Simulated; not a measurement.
Consider Ti.

```yaml
crystal:
  lattice:
    - [4.56802, 0.00000, 0.00000]
    - [-2.28401, 3.95602, 0.00000]
    - [0.00000, 0.00000, 2.82456]
  atoms:
    - { symbol: Ti, position: [0.00000, 0.00000, 0.00000] }
    - { symbol: Ti, position: [0.33333, 0.66667, 0.50000] }
    - { symbol: Ti, position: [0.66667, 0.33333, 0.50000] }
```

Space group P6/mmm; a cell that goes back to a database of computed crystals (as listed there, or changed since), not necessarily the ambient phase; computed without spin polarisation.

Theory: DFT r2SCAN, scalar-relativistic, plane waves, PAW.

> What can the converged valence pseudo-density and electron localisation function tell about the bonding?

Ti–Ti (2.82 Å): ρ at the midpoint is about 0.19 e/Å³; the ELF is about 0.20 at the midpoint (no shared electron pair shows on this line).

> Does the calculation give a band gap?

It is metallic or semimetallic at this level of theory: no gap opens.

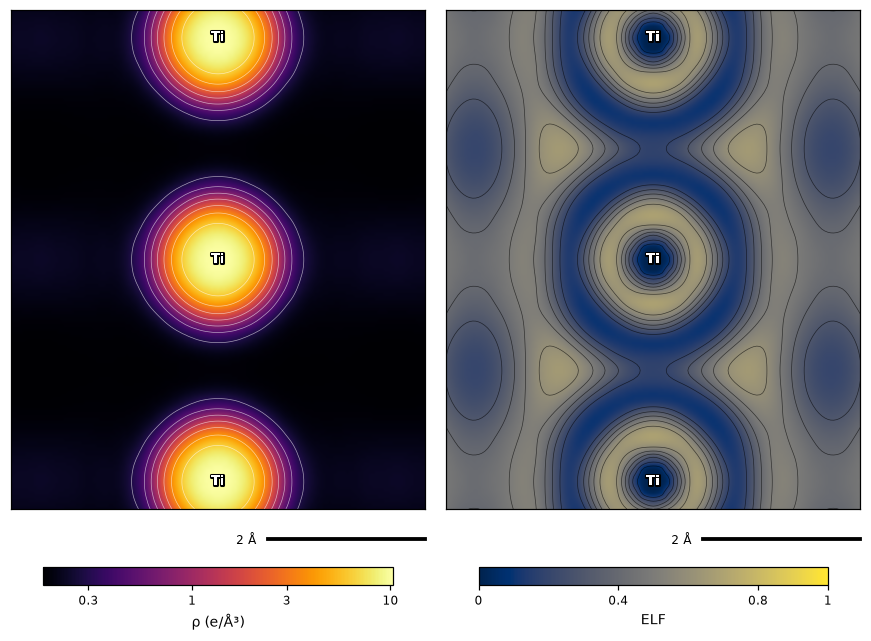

Computed valence pseudo-density and electron localisation function on the (100) plane of the conventional cell, in this order. 

In a PAW calculation such maps are meaningful between the atoms, not at the nuclei.

A run of the r2SCAN cell relaxation behind this (3 atoms in its input) took 38 s of wall time on one thread of Intel Xeon 6975P-C (Granite Rapids), with a peak memory of 0.68 GiB. Launch command: `dft run input.yaml --threads 1 --pin off --max-ram 2560MiB --backend cpu --events-out ev --progress --plain --runs-dir out`. The host was shared, and the program was a development build.
